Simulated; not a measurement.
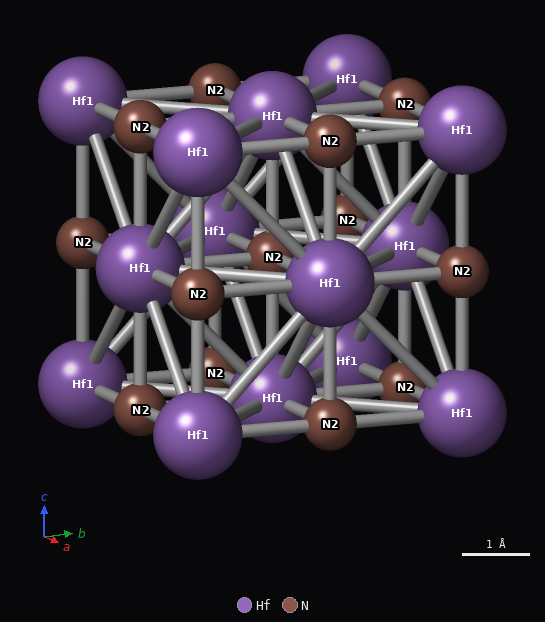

**Figure 1.** The input geometry (ball-and-stick view of the cell 4 times as large as that of the calculation, set on its symmetry axes, seen slightly off an axis; atoms are numbered from 1 in the order of the input). Near neighbours in the crystal (not all of them lie inside the picture): Hf has 12 Hf at 3.08 Å and 6 N at 2.18 Å; N has 6 Hf at 2.18 Å.

**Phonon calculation of HfN**

System: HfN (Fm-3m, 2 atoms in the cell).
Method: DFT PBEsol, scalar-relativistic, plane waves, PAW, no spin polarisation.

The structure derives from an entry of the Crystallography Open Database. It belongs to a series of runs on one base structure; here: zone-centre phonons at 35 GPa. Figures and captions count atoms from 1; the log counts them from 0 in places.

The input:
```yaml
crystal:
  lattice:
    - [0.0, 2.1774440458, 2.1774440458]
    - [2.1774440458, 0.0, 2.1774440458]
    - [2.1774440458, 2.1774440458, 0.0]
  atoms:
    - { symbol: Hf, position: [0.0, 0.0, 0.0] }
    - { symbol: "N", position: [0.5, 0.5, 0.5] }
basis:
  ecutwfc: 420
kpoints:
  mp_grid: { grid: [16, 16, 16] }
hamiltonian:
  xc: pbesol
scf:
  occupations: { method: fermi_dirac, width: 0.15 }
output:
  eigenvalues: true
phonons:
  method: dfpt
  eigenvectors: true
```

Run on 1 thread of AMD EPYC (Zen 5), 64 GiB of memory available, shared host.

Run as:
```bash
dft run input.yaml --threads 1 --pin off --max-ram 3072MiB --backend cpu --events-out ev --progress --plain --runs-dir out
```

Log:
```
Engine: dft, x86_64-unknown-linux-gnu
Pseudopotentials: kind: paw
Pseudopotential: Hf, paw, valence charge 26, recommended cutoff 420 eV (normal), Hf.paw
Pseudopotential: N, paw, valence charge 5, recommended cutoff 420 eV (normal), N.paw
Functional definition: PBEsol
  exchange = pbesol_x
  correlation = pbesol_c
Crystal: 2 atoms, lattice volume = 20.648 Å³
Basis set: ecut = 420 eV, 411 PW (Γ), exchange–correlation on 48×48×48 points (8 copies of the dense FFT grid, shifted against one another)
Bands: 20, of which v1, the nominal top of the filled ones, is band 16 counted from 1 (15 counted from 0)
Symmetry: 48 space group operations
k-points: 349 of 4096 (irreducible under 8 space group operations, time reversal used)
Non-local potential: Hf, projectors of the file, l = 0: 3, l = 1: 2, l = 2: 2, l = 3: 3
Non-local potential: N, projectors of the file, l = 0: 2, l = 1: 2, l = 2: 1
PAW form: soft (Blöchl's): semilocal exchange-correlation on the pseudo side does not see the compensation charge
PAW frozen core: Hf, regenerated for the run's functional, and the local potential with it (the file was generated under x = pbe(κ = 0.804, μ = 0.2195149727645171), c = pbe(β = 0.06672455060314922))
PAW frozen core: N, regenerated for the run's functional, and the local potential with it (the file was generated under x = pbe(κ = 0.804, μ = 0.2195149727645171), c = pbe(β = 0.06672455060314922))
PAW one-centre angular grid: Hf, 590 points (default); XC on 64 Gauss nodes
PAW one-centre angular grid: N, 110 points (default); XC on 64 Gauss nodes
Initial density: superposition of atomic densities (neutral atoms: chi_scale 0, normalization atom), corrected by the library's trained network
Initial wavefunctions: pseudopotential atomic-orbital guess
Functional: x = pbesol(κ = 0.804, μ = 0.12345679012345678), c = pbesol(β = 0.046)
SCF iter   1: F=—  HF=-15980.061810 eV  |F-HF|=—  |Δ(HF+E_count)|=         —  Δρ=1.27e-2  dr2=3.09e-2  ethr=1.77e-3  ⟨swp⟩=4.9  Hψ=30005  notcnv=0
preconditioner: auto → Kerker (q_TF=auto, 2.919 Å⁻¹)  [metal: Δε(μ)=0.003 eV  Ē_g=19.523 eV  σ=0.150 eV  W_gap=0.00  n_scr=14 (ndim 8)  ℏωp=44.0 eV  f_vac=0.000  D(μ)=0.52/eV (n_scr^D=0)]
SCF iter   2: F=—  HF=-15980.054277 eV  |F-HF|=—  |Δ(HF+E_count)|=   7.53e-3  Δρ=3.39e-3  dr2=2.08e-3  ethr=9.98e-5  ⟨swp⟩=1.3  Hψ=9907  notcnv=0
SCF iter   3: F=—  HF=-15980.053962 eV  |F-HF|=—  |Δ(HF+E_count)|=   3.15e-4  Δρ=1.11e-3  dr2=1.37e-4  ethr=6.72e-6  ⟨swp⟩=2.0  Hψ=8516  notcnv=0
SCF iter   4: F=—  HF=-15980.053963 eV  |F-HF|=—  |Δ(HF+E_count)|=   1.33e-6  Δρ=1.87e-4  dr2=6.39e-6  ethr=4.41e-7  ⟨swp⟩=2.6  Hψ=12449  notcnv=0
SCF iter   5: F=—  HF=-15980.053953 eV  |F-HF|=—  |Δ(HF+E_count)|=   9.61e-6  Δρ=1.19e-4  dr2=2.37e-6  ethr=2.06e-8  ⟨swp⟩=2.0  Hψ=12408  notcnv=0
SCF iter   6: F=—  HF=-15980.053954 eV  |F-HF|=—  |Δ(HF+E_count)|=   7.50e-7  Δρ=4.02e-5  dr2=2.73e-7  ethr=7.64e-9  ⟨swp⟩=2.2  Hψ=12060  notcnv=0
SCF iter   7: F=—  HF=-15980.053954 eV  |F-HF|=—  |Δ(HF+E_count)|=   6.09e-9  Δρ=7.91e-6  dr2=8.92e-9  ethr=8.80e-10  ⟨swp⟩=2.0  Hψ=12302  notcnv=0
SCF iter   8: F=—  HF=-15980.053954 eV  |F-HF|=—  |Δ(HF+E_count)|=   3.33e-9  Δρ=1.59e-6  dr2=2.41e-10  ethr=2.88e-11  ⟨swp⟩=2.1  Hψ=10837  notcnv=0
SCF iter   9: F=—  HF=-15980.053954 eV  |F-HF|=—  |Δ(HF+E_count)|=  1.09e-11  Δρ=3.56e-7  dr2=1.44e-11  ethr=1.00e-12  ⟨swp⟩=2.0  Hψ=11188  notcnv=0
SCF iter  10: F=-15980.053954 eV  HF=-15980.053954 eV  |F-HF|=3.64e-12  |Δ(HF+E_count)|=  5.46e-12  Δρ=3.53e-8  dr2=1.52e-13  ethr=1.00e-12  ⟨swp⟩=5.4  Hψ=30694  notcnv=0
SCF 1 converged in 10 iterations: F = -15980.053954 eV  dr2 = 1.52e-13
  greatest PAW one-centre occupation: 0.998 electrons in one spin orbital (limit 2), on the Hf atom at site 0 (counted from 0), in its partial waves of l = 0
```

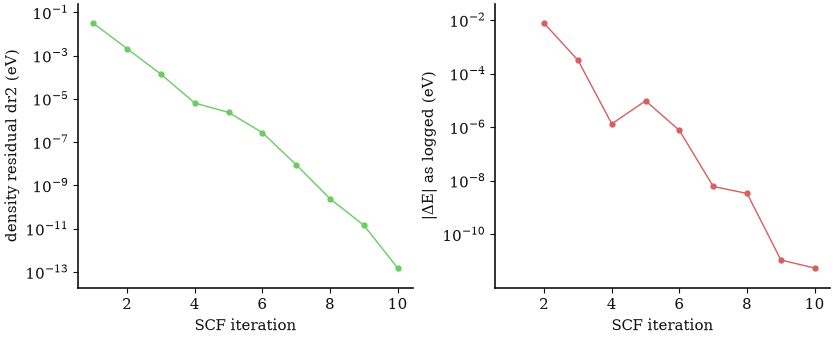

**Figure 2.** Convergence of the self-consistent field: density residual dr2 and size of the energy change against the SCF iteration. The residual falls at every step.

```
DFPT response loops at Γ: preconditioner auto → Kerker (q_TF=auto, 2.919 Å⁻¹) (partly filled bands, converged f_vac=0.000); β = 1.00, the filter's whole step (`scf.mixing.beta` (0.50) is not read by the response loops under this deck's `scf.mixing.preconditioner`; to damp them name `kerker` or `kerker_dos`, under which they read `scf.mixing.beta`, and type it under 1.00, their step now; both keys bind the ground state too); Broyden in place of MSR1
SCF converged after 10 iterations
Free energy (F): -15980.053954 eV
Harris-Foulkes:  -15980.053954 eV  (|F-HF|=3.64e-12)
Internal energy: -15980.015559 eV  (E = F + TS)
E sigma→0 (E₀):  -15980.034757 eV
Entropy (-TS):   -0.038395 eV (-19.198 meV/atom)
Fermi energy:    26.516622 eV
--- Per-component energies (eV) ---
  E_band       = 269.766825
  E_kinetic    = 566.255538
  E_local      = -4407.689478  (includes V_loc(G=0)·N_el)
  E_nonlocal   = -1191.156300
  E_hartree    = 2127.123337
  E_xc         = -361.828225
  E_vxc        = -348.200186  (∫ρ·V_xc dr)
  E_paw        = -6931.973781  (= ΣΔE_a)
  E_vpaw       = 1396.310477  (= ΣTr[D̂ρ^β])
  E_aug_tail   = 0.000092  (compensation charges beyond the density's cutoff)
  E_ewald      = -5782.025934
  E_core_change = 1.279190  (= ΣΔE_core)
  E_smearing   = -0.038395  (= −TS)
  E_closure    = -0.000000  (closes the sum)
  Σ components = -15980.053954   (vs F -15980.053954, Δ=0.00e0)
--- Band table (eV; the first three rows and the last of 349) ---
  k-point 0: bands = ["-35.8402", "-4.1795", "-4.1795", "-4.1795", "8.4095", "14.2379", "14.2379", "14.2379", "14.2989", "14.4429", "14.4429", "14.4429", "23.5433", "23.5433", "23.5433", "26.0251", "26.0251", "26.0251", "28.6866", "28.6866"]
  k-point 1: bands = ["-35.8363", "-4.2427", "-4.1841", "-4.1841", "8.5246", "14.2379", "14.2428", "14.2428", "14.3017", "14.4388", "14.4388", "14.4431", "23.0989", "23.2468", "23.2468", "26.1854", "26.1861", "26.1861", "29.0536", "29.0536"]
  k-point 2: bands = ["-35.8250", "-4.4180", "-4.1972", "-4.1972", "8.8520", "14.2393", "14.2568", "14.2568", "14.3098", "14.4273", "14.4273", "14.4435", "22.1143", "22.5788", "22.5788", "26.4637", "26.5989", "26.5989", "29.9918", "29.9918"]
  k-point 348: bands = ["-35.7012", "-5.0059", "-5.0059", "-4.7033", "10.3050", "14.3117", "14.3413", "14.3413", "14.3759", "14.3759", "14.4137", "14.4577", "19.9453", "20.8998", "20.8998", "27.7906", "27.7906", "32.9307", "33.2047", "33.7073"]
--- Phonons (Γ-DFPT): 2 representative perturbations + reference, on 349 of 4096 k-points (Σ response iterations 7) ---
  k mesh reduced under 8 symmetry operations, with k and −k counted as one. Each operation leaves every solved perturbation unchanged. A smaller set is not used because it would not reduce the number of displacements times k-points to solve
  ASR residual: 4.424e-4 → 0.000e0 eV/Å²; symmetrization residual: 6.036e-7 eV/Å²
  ASR residual per site (eV/Å²): 4.42e-4 1.44e-4
  Γ frequencies (cm⁻¹): 0.00 0.00 0.00 599.46 599.46 599.46
  non-analytic LO–TO correction: not included (Born effective charges unavailable; polar crystals: no LO–TO splitting at Γ)
```

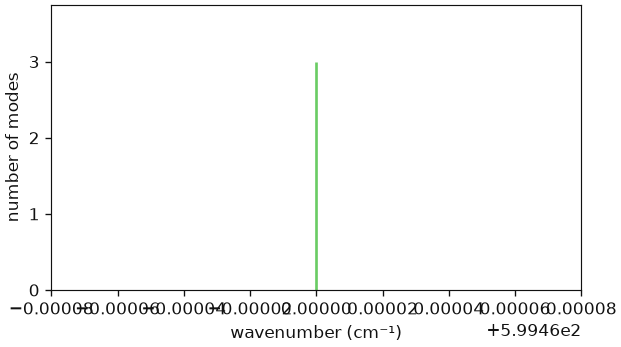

**Figure 3.** Optical phonons at the zone centre (no LO–TO term); neighbouring modes closer than 3 cm⁻¹ are counted in one stick. 3 modes from 599 to 599 cm⁻¹, none imaginary.

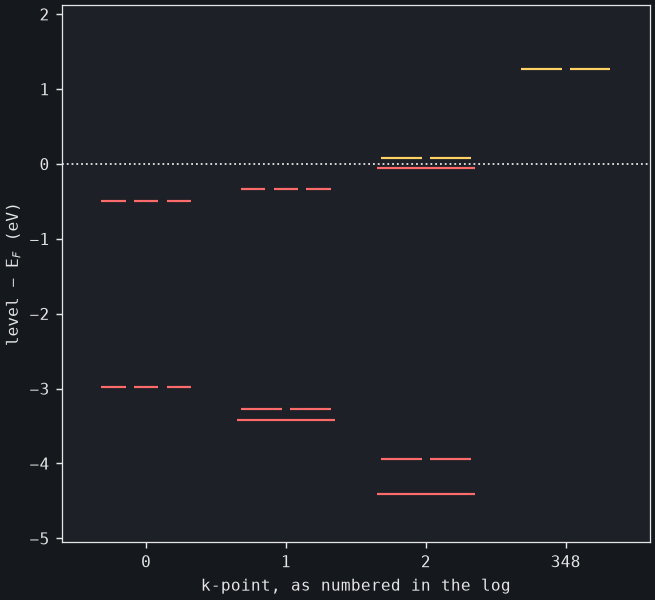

**Figure 4.** Kohn–Sham levels near the Fermi level (dotted) at the few k-points that the log prints; levels within 0.02 eV of each other stand side by side. The system is metallic on the full mesh.

Summary:

| quantity | value |
| --- | --- |
| outcome | converged |
| space group (tolerance 0.01 Å) | Fm-3m (225) |
| electrons treated | 31 |
| free energy | −15980.0540 eV |
| Fermi energy | 26.517 eV |
| gap on the k-point mesh | none (metallic) |
| wall time | 16 s |
| peak memory | 0.81 GiB |

Remarks:

Results are sensitive to the k-point mesh. Spin–orbit coupling is left out, which matters for Hf. The cell holds an odd number of electrons but the run has no spin polarisation.
